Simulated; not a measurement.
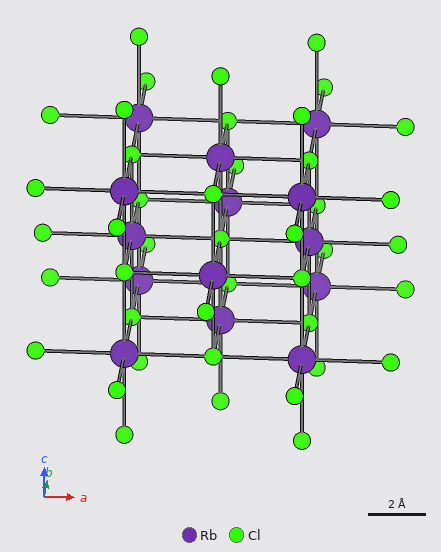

This is a symmetric starting cell of RbCl (made from another compound by putting Rb in place of Na). Style: ball-and-stick. Shown: the conventional cell (4 times the calculation's cell), from a free direction. Lengths and directions refer to the drawn axes.

Method: DFT PBE, scalar-relativistic, plane waves, PAW. Settings: plane-wave cutoff 420 eV; k-point mesh 6 × 6 × 6; occupations gaussian; smearing width 0.02 eV; no spin polarisation.

Change: All lengths are scaled by −1.3 % (volume −3.8 %), the atoms keeping their fractional coordinates. No relaxation follows. The starting cell wasn't computed here and needn't be at equilibrium, so the pressure needn't be due to the change alone.

Input
```yaml
crystal:
  lattice:
    - [0.0, 3.1333722452, 3.1333722452]
    - [3.1333722452, 0.0, 3.1333722452]
    - [3.1333722452, 3.1333722452, 0.0]
  atoms:
    - { symbol: Rb, position: [0.0, 0.0, 0.0] }
    - { symbol: Cl, position: [0.5, 0.5, 0.5] }
basis:
  ecutwfc: 420
kpoints:
  mp_grid: { grid: [6, 6, 6] }
hamiltonian:
  xc: pbe
scf:
  occupations: { method: gaussian, width: 0.02 }
output:
  forces: true
  stress: true
  eigenvalues: true
  populations: true
```

Launched with:
```bash
dft run input.yaml --threads 1 --pin off --max-ram 1331MiB --backend cpu --events-out ev --progress --plain --runs-dir out
```

What does the calculation give for the changed structure?

Answer. The pressure is 4.7 GPa (not all of it need come from the change, since the unchanged cell can be under pressure at this level too). All forces vanish by symmetry. Among the bonded contacts that change: Cl–Rb 3.174 → 3.133 Å. The space group stays Fm-3m (No. 225).

Cost: the PBE single point behind this (2 atoms in its input) took 2.7 s (wall time) on one thread (processor not recorded). The program was a development build.
